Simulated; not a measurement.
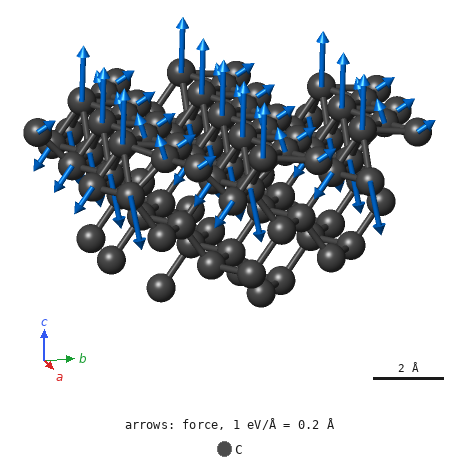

Starting geometry of a slab of composition C (cut from the Fd-3m phase) with the computed forces as blue arrows. The picture is a ball-and-stick view of the atoms within 5.8 Å of the atom that moves most (axes of the 3 × 2 repeat of the cell, outlined in the plane, without the vacuum), seen slightly off an axis.

Case: C put at a hollow C-C-C site. The slab is the (1 1 0) face of C with C on it. 6 atoms are held fixed.

The calculation used DFT PBEsol, scalar-relativistic, plane waves, PAW. Set-up: plane-wave cutoff 420 eV; k-point mesh 11 × 8 × 1; occupations gaussian; smearing width 0.05 eV; collinear spin; dipole correction; atoms relaxed in a fixed cell; force threshold 0.03 eV/Å; at most 70 steps.

### Is this structure relaxed? If not, where do the atoms go?

It isn't relaxed: the largest force vector, on C atoms, is 8.32 eV/Å. The final displacements follow the starting forces only in part (cosine between the two patterns 0.59). Over 11 accepted moves (12 points after the start) the energy falls by 7.846 eV per cell of the calculation. The largest force component left free by the constraints goes from 8.3 to 0.0078 eV/Å. The line search rejected the trial step at point 8 of the run, counted from 0. The atom that moves furthest is a C atom (1.31 Å at 32° to the normal (+c side)). The lattice vectors keep their values. Near-neighbour distances that change, for instance: C–C 1.646 → 2.649 Å, C–C 1.763 → 2.755 Å, C–C 1.521 → 2.386 Å, C–C 1.591 → 2.263 Å. New near contacts form, among them: C–C (1.93 → 1.53 Å). Near contacts open, among them: C–C (1.52 → 2.39 Å), C–C (1.59 → 2.26 Å), C–C (1.65 → 2.65 Å), C–C (1.76 → 2.75 Å). Among the angles between lasting bonds that change: C–C–C 123.3° → 108.2°, C–C–C 100.0° → 110.6°, C–C–C 113.8° → 109.4°. The program noted that the starting moments weren't kept. The run may lie on a higher electronic state than the lowest, so the end point isn't shown to be the ground-state structure. The run took 28 min on 1 thread of Arm Neoverse V2, with other jobs on the host, peak memory 1.2 GiB.

Limits of the set-up: the periodic images lie only 2.5 Å apart, so the values are limited by the cell's size.
